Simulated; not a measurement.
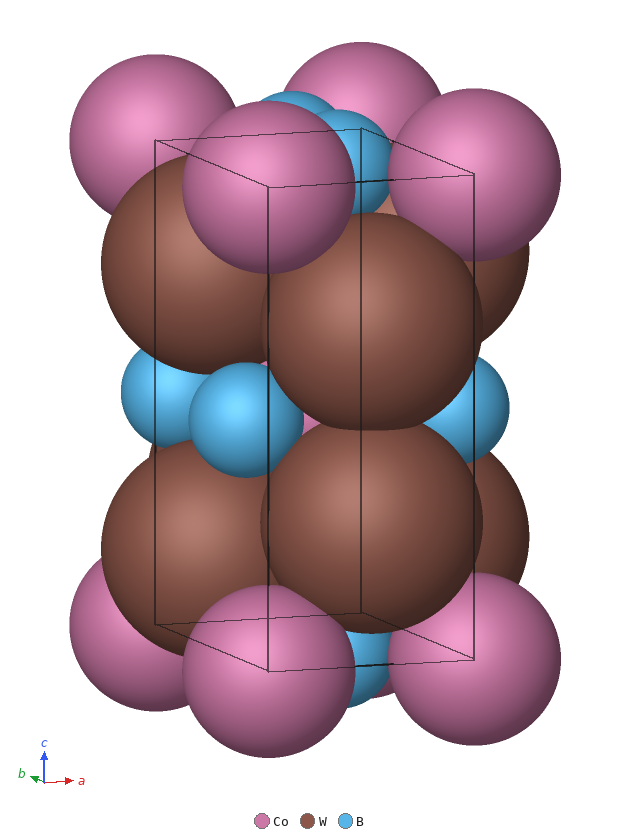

The figure gives a space-filling picture of the atoms, viewed slightly off an axis. One conventional unit cell is outlined, and atoms on its boundary appear in each equivalent place. Cell: a = 3.20 Å, b = 4.60 Å, c = 7.13 Å, α = 90.00°, β = 90.00°, γ = 90.00°.

Where the cell comes from: a structure as deposited in the Crystallography Open Database, scaled to 102.3 % of the listed volume. No relaxation was applied. It was run through an electronic-structure code as a DFT input.

What structure is drawn here?

Formula: CoB2W2. Symmetry: Immm (No. 71), body-centred orthorhombic lattice. Content of the cell: 2 Co, 4 B, 4 W (Z = 2).

Computational set-up: unnamed code, DFT, PAW plane waves, PBE, spin-orbit, plane-wave cutoff 420 eV, k-points about 0.34 Å⁻¹ apart, Fermi-Dirac smearing of 0.1 eV, no moments seeded, so the run stays non-magnetic, spinor wavefunctions.

How large a gap does the method give, if there is one?

No gap: in this calculation bands cross the Fermi level.

How charged are the atoms, by the Bader scheme?

Co -0.21 e; B -0.73 e; W +0.83 e.

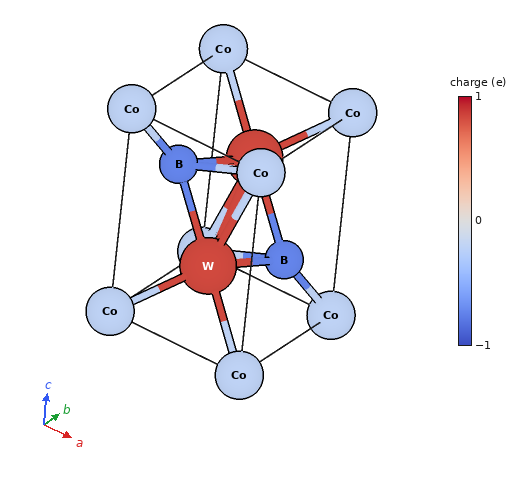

The atoms coloured by those charges. The run's cell of 5 atoms is drawn, so axes and origin can differ from the first picture.

Does the calculation find this structure at rest?

No. The largest force is 0.63 eV/Å, on W. The pressure is -5.0 GPa, so the cell would contract.

Cost: the run behind this (5 atoms in its input) took 39 s of wall time on 2 threads (processor not recorded). The program was a development build.
